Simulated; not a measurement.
## Energy of TiAl₃ along a shift of atoms along one path

System: TiAl₃ (4 atoms in the cell).
Method: DFT PBE, scalar-relativistic, plane waves, PAW, no spin polarisation.

The 5 runs differ only in the geometry, by a shift of atoms along one path in a fixed cell. The shift s is measured from run 3: Al2 moves along the Cartesian direction (0.00, 0.00, 1.00). The structure derives from a Materials Project entry.

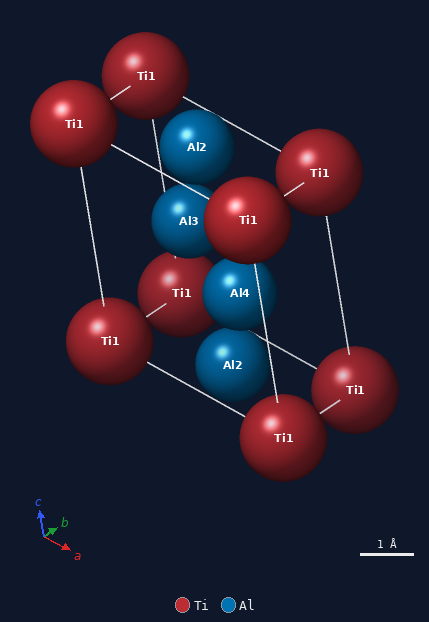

Figure 1. The structure of run 3 (spheres-only view of the reduced cell, seen slightly off an axis; atoms are numbered from 1 in the order of the input). An atom can appear more than once, as a periodic image.

## Input of run 3
```yaml
crystal:
  lattice:
    - [-1.9226734292, 1.9226734292, 4.3114047966]
    - [1.9226734292, -1.9226734292, 4.3114047966]
    - [1.9226734292, 1.9226734292, -4.3114047966]
  atoms:
    - { symbol: Ti, position: [0.0, 0.0, 0.0] }
    - { symbol: Al, position: [0.502899287, 0.502899287, 0.0] }
    - { symbol: Al, position: [0.75, 0.25, 0.5] }
    - { symbol: Al, position: [0.25, 0.75, 0.5] }
basis:
  ecutwfc: 420
kpoints:
  mp_grid: { grid: [18, 18, 18] }
hamiltonian:
  xc: pbe
scf:
  occupations: { method: gaussian, width: 0.15 }
output:
  forces: true
  stress: true
  eigenvalues: true
```

Command:
```bash
dft run input.yaml --threads 1 --pin off --max-ram 2560MiB --backend cpu --events-out ev --progress --plain --runs-dir out
```

Run 2 differs from it as follows:
```diff
-    - { symbol: Al, position: [0.502899287, 0.502899287, 0.0] }
+    - { symbol: Al, position: [0.4942014259, 0.4942014259, 0.0] }
```

## Results, with one run withheld

| run | shift s of Al2 (Å) | free energy per atom, from the lowest run given (meV) | pressure (GPa) | force along the path (eV/Å) |
| --- | --- | --- | --- | --- |
| 1 | −0.1250 | 4.54 | 0.15 | 0.390 |
| 2 | −0.0750 | ? | ? | ? |
| 3 | 0.0000 | 0.00 | 0.01 | −0.096 |
| 4 | 0.0500 | 2.42 | 0.08 | −0.291 |
| 5 | 0.0625 | 3.40 | 0.11 | −0.340 |

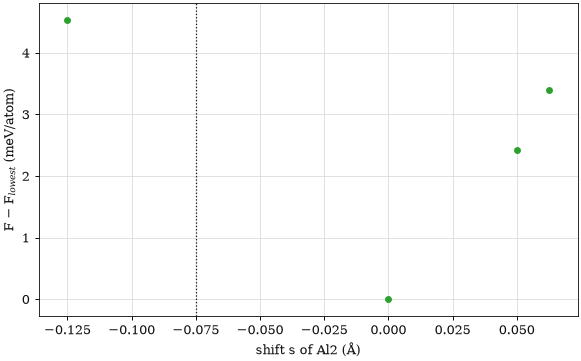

Figure 2. Free energy per atom of the runs given; the dotted line marks run 2.

Estimate the energy of run 2 from the others.

A quadratic polynomial in the coordinate, fitted to the 4 runs given, misses them by under 0.01 meV per atom. With x = s + 0.0031, it reads F = −0.069862 + 21.168 x + 483.88 x² (meV per atom). At run 2 it gives 0.91 meV per atom, and the run itself gives 0.90. The slope of the fit gives a force −dF/ds of 0.194 eV/Å along the path (summed over the atoms that move), and the printed forces give 0.193 eV/Å. The fit has its minimum at s = −0.0250 Å.

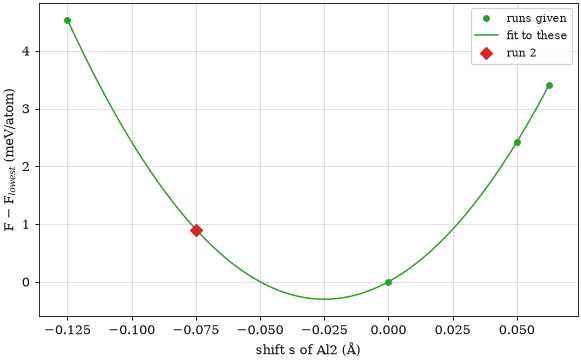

Figure 3. The fit and the withheld run.

## Output, shortened to warnings, some set-up lines, iterations and results (run 2)
```
Basis set: ecut = 420 eV, 1299 PW (Γ), exchange–correlation on 72×72×72 points (8 copies of the dense FFT grid, shifted against one another)
Symmetry: 8 space group operations
k-points: 480 of 5832 (time reversal used)
Initial density: superposition of atomic densities (neutral atoms: chi_scale 0, normalization atom), corrected by the library's trained network
[...]
SCF iter   1: F=—  HF=-4113.768007 eV  |F-HF|=—  |Δ(HF+E_count)|=         —  Δρ=3.25e-3  dr2=9.84e-3  ethr=1.77e-3  ⟨swp⟩=5.3  Hψ=40870  notcnv=0
SCF iter   2: F=—  HF=-4113.766779 eV  |F-HF|=—  |Δ(HF+E_count)|=   1.23e-3  Δρ=1.58e-3  dr2=2.22e-3  ethr=4.68e-5  ⟨swp⟩=1.0  Hψ=11040  notcnv=0
SCF iter   3: F=—  HF=-4113.766517 eV  |F-HF|=—  |Δ(HF+E_count)|=   2.62e-4  Δρ=3.05e-4  dr2=6.29e-5  ethr=1.06e-5  ⟨swp⟩=2.0  Hψ=8395  notcnv=0
SCF iter   4: F=—  HF=-4113.766514 eV  |F-HF|=—  |Δ(HF+E_count)|=   3.64e-6  Δρ=4.02e-5  dr2=1.25e-6  ethr=3.00e-7  ⟨swp⟩=2.3  Hψ=10201  notcnv=0
SCF iter   5: F=-4113.766513 eV  HF=-4113.766513 eV  |F-HF|=6.00e-9  |Δ(HF+E_count)|=   1.97e-7  Δρ=8.55e-6  dr2=3.54e-8  ethr=5.94e-9  ⟨swp⟩=2.3  Hψ=10352  notcnv=0
SCF iter   6: F=-4113.766513 eV  HF=-4113.766513 eV  |F-HF|=1.13e-9  |Δ(HF+E_count)|=  8.45e-10  Δρ=1.63e-6  dr2=2.10e-9  ethr=1.69e-10  ⟨swp⟩=2.1  Hψ=22166  notcnv=0
SCF 1 converged in 6 iterations: F = -4113.766513 eV  dr2 = 2.10e-9
SCF converged after 6 iterations
Free energy (F): -4113.766513 eV
Harris-Foulkes:  -4113.766513 eV  (|F-HF|=1.13e-9)
Internal energy: -4113.746952 eV  (E = F + TS)
E sigma→0 (E₀):  -4113.756733 eV
Entropy (-TS):   -0.019562 eV (-4.890 meV/atom)
Fermi energy:    9.490996 eV
--- Per-component energies (eV) ---
  E_band       = -154.592603
  E_kinetic    = 343.036760
  E_local      = -1196.779763  (includes V_loc(G=0)·N_el)
  E_nonlocal   = 40.171857
  E_hartree    = 526.178745
  E_xc         = -217.841754
  E_vxc        = -210.370457  (∫ρ·V_xc dr)
  E_paw        = -2450.617122  (= ΣΔE_a)
  E_vpaw       = -183.007088  (= ΣTr[D̂ρ^β])
  E_aug_tail   = 0.000117  (compensation charges beyond the density's cutoff)
  E_ewald      = -1157.895792
  E_smearing   = -0.019562  (= −TS)
  E_closure    = 0.000000  (closes the sum)
  Σ components = -4113.766513   (vs F -4113.766513, Δ=0.00e0)
--- Forces (eV/Å), atoms counted from 1 ---
  atom   1  Ti     0.00000000    -0.00000000     0.01154403
  atom   2  Al     0.00000000     0.00000000     0.19307718
  atom   3  Al     0.00000000    -0.00000000    -0.10231091
  atom   4  Al    -0.00000000     0.00000000    -0.10231091
  max |Σ_I F_I| component: 6.03e-7 eV/Å
--- Stress (GPa, compression-positive) ---
        0.064684      -0.000000       0.000000
       -0.000000       0.064684      -0.000000
        0.000000      -0.000000      -0.017540
  P = ⅓ Tr σ = 0.0373 GPa (0.373 kbar)
```

Time and hardware: 5 timed runs behind this (PBE single point; inputs of 4 atoms) took 90 s to 1.7 min of wall time each (median 95 s), on one thread of Intel Xeon at 2.5 GHz (Skylake/Cascade Lake). The hosts were shared with other jobs. The program was a development build.
